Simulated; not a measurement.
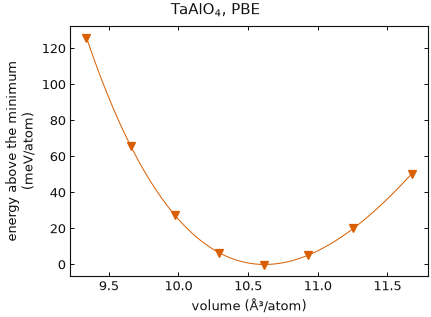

Plotted: energy above the minimum against volume for TaAlO₄, space group Cmmm (No. 65).

Starting cell:
```
CELL_PARAMETERS angstrom
3.21825 -3.29538 0.00000
3.21825 3.29538 0.00000
0.00000 0.00000 3.00209
ATOMIC_POSITIONS crystal
Ta 0.00000 0.00000 0.00000
Al 0.50000 0.50000 0.50000
O 0.69168 0.69168 0.00000
O 0.79988 0.20012 0.50000
O 0.20012 0.79988 0.50000
O 0.30832 0.30832 0.00000
```

How it was computed, with an electronic-structure code: third-order Birch-Murnaghan fit to density functional energies at scaled volumes of the given relaxed cell, shape and atoms relaxed at each volume; energies count from the fitted minimum; plane waves with PAW datasets, Γ-centred k mesh. Level: PBE, no spin polarisation.

| setting | value |
| --- | --- |
| wave cutoff | 420 eV |
| k mesh | 6×6×10 |
| occupations | Gaussian |
| smearing width | 0.02 eV |

From this curve and the settings, what does the calculation give for the pressure and gap on the k mesh at the same points?

The pressure falls from 36.04 GPa at volume 9.339 Å³/atom to −12.78 GPa at 11.674 Å³/atom, and changes sign near 10.61 Å³/atom. The gap on the k mesh stays open and runs from 1.942 eV at volume 9.339 Å³/atom to 2.167 eV at 11.674 Å³/atom, with its least value, 1.915 eV, at 9.976 Å³/atom.

```tsv
volume (Å³/atom)	pressure (GPa)	gap on the k mesh (eV)
9.339	36.04	1.942
9.658	24.52	1.925
9.976	14.82	1.915
10.294	6.72	1.915
10.613	0.00	1.932
10.931	-5.37	1.965
11.250	-9.45	2.025
11.674	-12.78	2.167
```

Wall times with 6 atoms in the input, where recorded: PBE fixed-volume relaxation (7 runs), 37 to 71 s each on one thread (processor not recorded); PBE cell relaxation, 65 s on one thread of Arm Neoverse V1. This isn't a like-for-like benchmark. Some hosts were shared, so the times are rough. The program was a development build.
